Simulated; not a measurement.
System: cubic perovskite-type NbAgO3, space group Pm-3m (No. 221), 5 atoms in the cell.

Space group Pm-3m (No. 221). a = 4.024 Å, b = 4.024 Å, c = 4.024 Å, α = 90.00°, β = 90.00°, γ = 90.00°
```csv
atom,site,symmetry,x,y,z
Ag,1b,m-3m,0.5000,0.5000,0.5000
Nb,1a,m-3m,0.0000,0.0000,0.0000
O,3d,4/mm.m,0.0000,0.0000,0.5000
```

Method: r2SCAN, built-in PAW, no spin polarisation, no spin-orbit coupling, 7×7×7 k mesh, 500 eV cutoff.

What does the calculation give for the electronic structure? The path is Γ–X–M–Γ–R–X|M–R.

The bands leave a gap. The gap along this path is 1.73 eV and indirect, from the valence-band top at M to the conduction-band bottom at X; the smallest direct gap is 1.94 eV, at X. The top valence level at M is a single band, not degenerate (spin aside). The top valence band spans 1.2 eV and the lowest conduction band 2.9 eV. The direct gaps are 1.94 eV at X, 4.43 eV at R and 2.98 eV at Γ.

The PAW data sets were made with another functional. LDA, GGA and most meta-GGA functionals understate gaps. The cell is at −9 GPa in this functional. The cell comes from a database of computed structures, and whether it is the stable form of this composition wasn't checked.

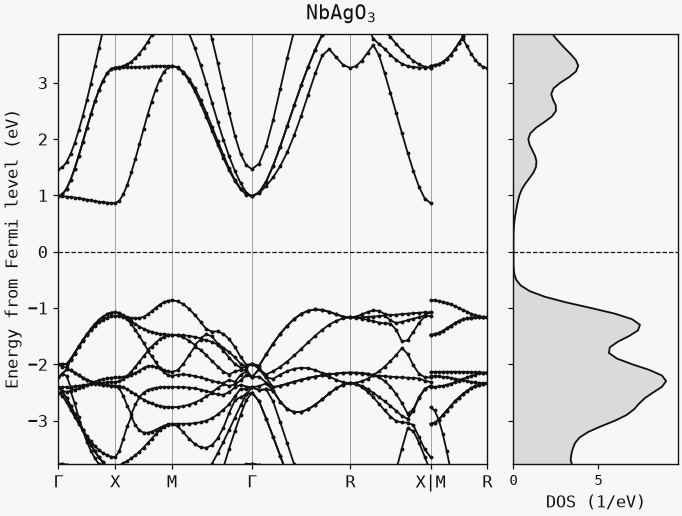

Band structure and density of states. Energies are counted from the Fermi level. The DOS curve is built from the levels of the k mesh with Gaussians 0.55 eV wide, which also blur the band edges; ripples of that width can come from the mesh.

Run time: the r2SCAN band structure behind this (5 atoms in its input) took 9.1 s (wall time) on 2 threads of Intel Xeon Platinum 8375C (Ice Lake), with a peak memory of 0.54 GiB. Command: `dft run input.yaml --threads 2 --pin off --max-ram 5632MiB --backend cpu --events-out ev --progress --plain --runs-dir out`. The host was shared with other jobs. The program was a development build.
